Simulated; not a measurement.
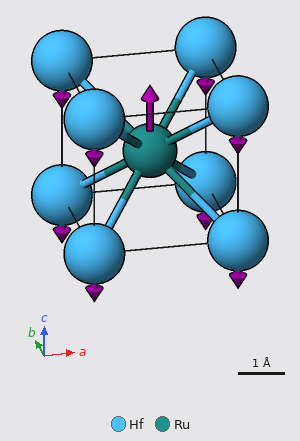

One vibrational mode of crystalline HfRu at the zone centre. The purple arrows give the relative displacements of the atoms. Style: ball-and-stick. Shown: the cell of the calculation, from a free direction.

Theory: DFT PBEsol, scalar-relativistic, plane waves, PAW. Settings: plane-wave cutoff 420 eV; k-point mesh 14 × 14 × 14; occupations fermi dirac; smearing width 0.15 eV; no spin polarisation.

The frequencies depend somewhat on the k-mesh and the smearing.

Give the symmetry, activity and frequency of this mode.

Answer. This is the T₁u mode (triply degenerate; one member of the set is drawn) at 21.0 meV, the only optical level, infrared-active by symmetry. The Ru sublattice moves against the Hf sublattice, along c; the kinetic energy is shared as Ru 64 %, Hf 36 %. In this calculation the crystal has no gap, so free carriers would screen its infrared response.

Timing: a run of the PBEsol phonon calculation behind this took 67 s (wall time) on one thread of Arm Neoverse V2, with a peak memory of 0.98 GiB. The host was shared with other jobs. The program was a development build.
